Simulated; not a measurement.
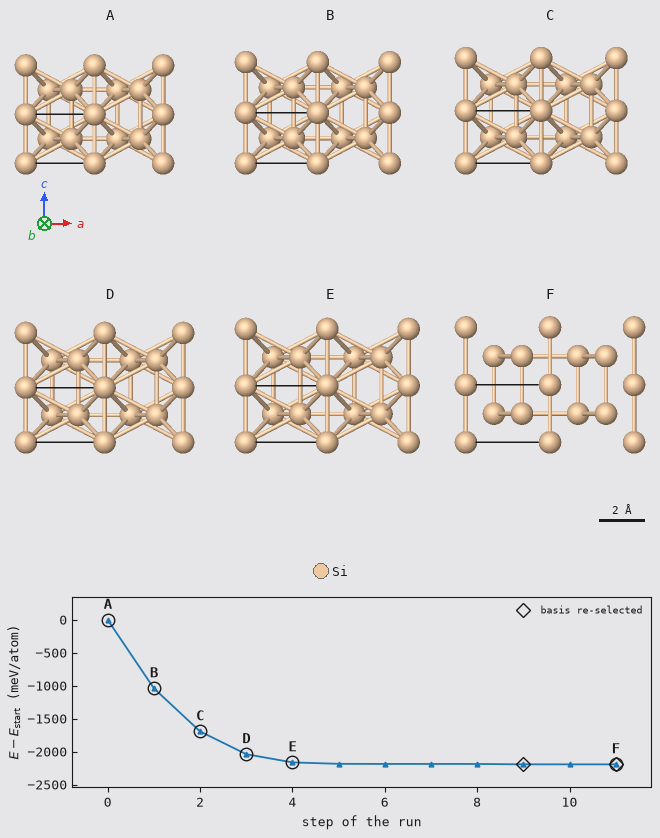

Frames of a relaxation of solid Si (a generated structure, set up in P6/mmm) (coarse preliminary run), marked on the history of the run. Style: ball-and-stick. Shown: the cell of the calculation, repeated 2 × 1 × 2 with one cell outlined, along the b axis.

Case: Ti → Si on all its sites, cell and atoms relaxed.

Computed with DFT r2SCAN, scalar-relativistic, plane waves, PAW.

Input file:
```yaml
crystal:
  lattice:
    - [3.571263568, 0.0, 0.0]
    - [-1.785631784, 3.0928049735, 0.0]
    - [0.0, 0.0, 2.2082335245]
  atoms:
    - { symbol: Si, position: [0.0, 0.0, 0.0] }
    - { symbol: Si, position: [0.3333333333, 0.6666666667, 0.5] }
    - { symbol: Si, position: [0.6666666667, 0.3333333333, 0.5] }
basis:
  ecutwfc: 500
kpoints:
  mp_grid: { grid: [6, 6, 8] }
hamiltonian:
  xc: r2scan
scf:
  occupations: { method: gaussian, width: 0.1 }
output:
  forces: true
  stress: true
  eigenvalues: true
relax:
  adjacent_minimum: "off"
  f_tol: 0.05
  max_steps: 60
  cell: { stress_tol: 0.5 }
```

Command:
```bash
dft run input.yaml --threads 1 --pin off --max-ram 2560MiB --backend cpu --events-out ev --progress --plain --runs-dir out
```

Describe the path.

No atom moves by more than 0.005 Å relative to the cell. The drawn cell changes as follows: a = b 3.571 → 4.379 Å (+22.6 %), c 2.208 → 2.592 Å (+17.4 %); the volume changes by +76.5 %. Some distances before and after: Si2–Si3 3.021 → 3.621 Å, Si1–Si2 2.339 → 2.841 Å, Si2–Si3 (another image) 2.062 → 2.528 Å, Si1–Si1 2.208 → 2.592 Å. The space group stays P6/mmm (No. 191). Over 9 accepted moves (11 points after the start) the energy falls by 2192 meV per atom. All forces vanish by symmetry, so only the cell relaxes. The pressure goes from 188.76 to 0.08 GPa. At 2 points the geometry stayed and the basis and grid were re-selected for the new cell (energy shift of 5.7 meV per atom at most each time). Energy changes below include the shifts from bases selected anew. From step 0 to 1: volume +13.8 %, energy −1039 meV per atom. From step 1 to 2: volume +13.9 %, energy −653 meV per atom. From step 2 to 3: volume +13.4 %, energy −346 meV per atom. From step 3 to 4: volume +11.0 %, energy −124 meV per atom. From step 4 to 11: volume +8.2 %, energy −29.8 meV per atom.

```json
{"step": "0", "E − E(0), meV/atom": "0.00", "pressure, GPa": "188.76", "volume, Å³/atom": "8.130", "note": ""}
{"step": "1", "E − E(0), meV/atom": "-1039.19", "pressure, GPa": "109.85", "volume, Å³/atom": "9.251", "note": ""}
{"step": "2", "E − E(0), meV/atom": "-1692.23", "pressure, GPa": "57.13", "volume, Å³/atom": "10.534", "note": ""}
{"step": "3", "E − E(0), meV/atom": "-2037.94", "pressure, GPa": "24.32", "volume, Å³/atom": "11.942", "note": ""}
{"step": "4", "E − E(0), meV/atom": "-2161.82", "pressure, GPa": "7.57", "volume, Å³/atom": "13.257", "note": ""}
{"step": "5", "E − E(0), meV/atom": "-2183.68", "pressure, GPa": "-0.41", "volume, Å³/atom": "14.304", "note": ""}
{"step": "6", "E − E(0), meV/atom": "-2185.29", "pressure, GPa": "-0.01", "volume, Å³/atom": "14.276", "note": ""}
{"step": "7", "E − E(0), meV/atom": "-2185.53", "pressure, GPa": "-0.22", "volume, Å³/atom": "14.333", "note": ""}
{"step": "8", "E − E(0), meV/atom": "-2185.71", "pressure, GPa": "0.12", "volume, Å³/atom": "14.272", "note": ""}
{"step": "9", "E − E(0), meV/atom": "-2191.45", "pressure, GPa": "0.54", "volume, Å³/atom": "14.272", "note": "same geometry, new basis"}
{"step": "10", "E − E(0), meV/atom": "-2191.63", "pressure, GPa": "0.08", "volume, Å³/atom": "14.349", "note": ""}
{"step": "11", "E − E(0), meV/atom": "-2191.63", "pressure, GPa": "0.08", "volume, Å³/atom": "14.349", "note": "same geometry, new basis"}
```

Time and hardware: a run of the r2SCAN cell relaxation behind this (3 atoms in its input) took 12 s on one thread of Intel Xeon 6975P-C (Granite Rapids), with a peak memory of 0.44 GiB. The host was shared with other jobs. The program was a development build.
